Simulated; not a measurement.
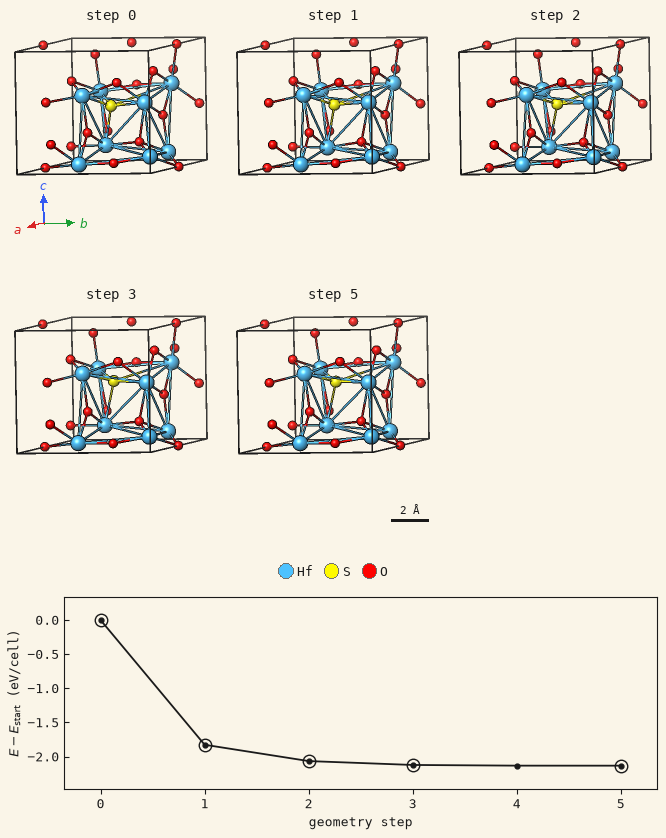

Frames of a relaxation of a defect cell of composition Hf8SO15, marked on the history of the run. Style: ball-and-stick. Shown: the cell of the calculation (origin shifted), from a free direction.

Level of theory: DFT PBEsol, scalar-relativistic, plane waves, PAW.

Input file:
```yaml
crystal:
  lattice:
    - [4.2172845437, 0.0, 5.1949679113]
    - [-5.0956762395, 5.1770571806, 0.0019234373]
    - [-5.0956762395, -5.1770571806, 0.0019234373]
  atoms:
    - { symbol: Hf, position: [0.7081795841, 0.9440393402, 0.486993507] }
    - { symbol: Hf, position: [0.7081795841, 0.4440393402, 0.986993507] }
    - { symbol: Hf, position: [0.7918204159, 0.013006493, 0.0559606598] }
    - { symbol: Hf, position: [0.7918204159, 0.513006493, 0.5559606598] }
    - { symbol: Hf, position: [0.2918204159, 0.5559606598, 0.013006493] }
    - { symbol: Hf, position: [0.2918204159, 0.0559606598, 0.513006493] }
    - { symbol: Hf, position: [0.2081795841, 0.486993507, 0.4440393402] }
    - { symbol: Hf, position: [0.2081795841, 0.986993507, 0.9440393402] }
    - { symbol: S, position: [0.9799930223, 0.1373375156, 0.3955208615] }
    - { symbol: O, position: [0.9799930223, 0.6373375156, 0.8955208615] }
    - { symbol: O, position: [0.5200069777, 0.6044791385, 0.3626624844] }
    - { symbol: O, position: [0.5200069777, 0.1044791385, 0.8626624844] }
    - { symbol: O, position: [0.0200069777, 0.3626624844, 0.1044791385] }
    - { symbol: O, position: [0.0200069777, 0.8626624844, 0.6044791385] }
    - { symbol: O, position: [0.4799930223, 0.8955208615, 0.1373375156] }
    - { symbol: O, position: [0.4799930223, 0.3955208615, 0.6373375156] }
    - { symbol: O, position: [0.3408778816, 0.8034924024, 0.4661506019] }
    - { symbol: O, position: [0.3408778816, 0.3034924024, 0.9661506019] }
    - { symbol: O, position: [0.1591221184, 0.5338493981, 0.6965075976] }
    - { symbol: O, position: [0.1591221184, 0.0338493981, 0.1965075976] }
    - { symbol: O, position: [0.6591221184, 0.6965075976, 0.0338493981] }
    - { symbol: O, position: [0.6591221184, 0.1965075976, 0.5338493981] }
    - { symbol: O, position: [0.8408778816, 0.9661506019, 0.8034924024] }
    - { symbol: O, position: [0.8408778816, 0.4661506019, 0.3034924024] }
  host:
    lattice:
      - [5.0956762395, 0.0, -0.0019234373]
      - [0.0, 5.1770571806, 0.0]
      - [-0.8783916959, 0.0, 5.1968913486]
    atoms:
      - { symbol: Hf, position: [0.2771467369, 0.4570458332, 0.7081795841] }
      - { symbol: Hf, position: [0.7228532631, 0.9570458332, 0.7918204159] }
      - { symbol: Hf, position: [0.7228532631, 0.5429541668, 0.2918204159] }
      - { symbol: Hf, position: [0.2771467369, 0.0429541668, 0.2081795841] }
      - { symbol: O, position: [0.4471346452, 0.7418166541, 0.9799930223] }
      - { symbol: O, position: [0.5528653548, 0.2418166541, 0.5200069777] }
      - { symbol: O, position: [0.5528653548, 0.2581833459, 0.0200069777] }
      - { symbol: O, position: [0.4471346452, 0.7581833459, 0.4799930223] }
      - { symbol: O, position: [0.0712348773, 0.3373418005, 0.3408778816] }
      - { symbol: O, position: [0.9287651227, 0.8373418005, 0.1591221184] }
      - { symbol: O, position: [0.9287651227, 0.6626581995, 0.6591221184] }
      - { symbol: O, position: [0.0712348773, 0.1626581995, 0.8408778816] }
basis:
  ecutwfc: 420
  xc_grid: 2
kpoints:
  mp_grid: { grid: [2, 2, 2], shift: [0.5, 0.5, 0.5] }
hamiltonian:
  xc: pbesol
scf:
  occupations: { method: gaussian, width: 0.02 }
output:
  forces: true
  stress: false
  eigenvalues: true
  charged_corrections: { defect_position: [0.97999302, 0.13733752, 0.39552086] }
  write_density: true
  write_potential: true
  elf: true
  volumetric_format: npy
relax:
  adjacent_minimum: "off"
  f_tol: 0.03
  max_steps: 40
```

Command:
```bash
dft run input.yaml --threads 8 --pin off --max-ram 16384MiB --backend cpu --events-out ev --progress --plain --runs-dir out
```

> What happens along the run?

The atom that moves furthest is S9 (0.25 Å roughly along [0 1 1]). By element the largest moves are S 0.25 Å, Hf 0.22 Å, O 0.13 Å. The cell doesn't change. Near-neighbour distances that change, for instance: Hf1–Hf7 3.397 → 3.041 Å, Hf3–S9 2.160 → 2.427 Å, Hf4–S9 3.824 → 3.571 Å, Hf1–Hf6 3.533 → 3.741 Å. Among the angles between lasting bonds that change: Hf1–S9–Hf7 133.9° → 147.9°, Hf1–O17–Hf7 109.0° → 99.2°, Hf1–O11–Hf7 101.5° → 92.5°. After 5 geometry steps the energy has fallen by 2.133 eV per cell of the calculation. The largest force component goes from 5.7 to 0.011 eV/Å. The run took 61 s on 8 threads of Arm Neoverse N1, on a shared host, peak memory 1.3 GiB. From step 0 to 1: Hf1 moves most (0.19 Å), energy −1.826 eV per cell of the calculation. From step 1 to 2: S9 moves most (0.08 Å), energy −0.239 eV per cell of the calculation. From step 2 to 3: S9 moves most (0.11 Å), energy −56.9 meV per cell of the calculation. From step 3 to 5: S9 moves most (0.04 Å), energy −10.4 meV per cell of the calculation.

```csv
step,"E − E(0), meV/atom","largest force component, eV/Å"
0,0.00,5.6944
1,-76.09,1.1117
2,-86.05,0.5221
3,-88.42,0.2390
4,-88.84,0.0430
5,-88.86,0.0111
```

Limits of the set-up: the periodic images lie only 6.7 Å apart, so the values are limited by the cell's size.
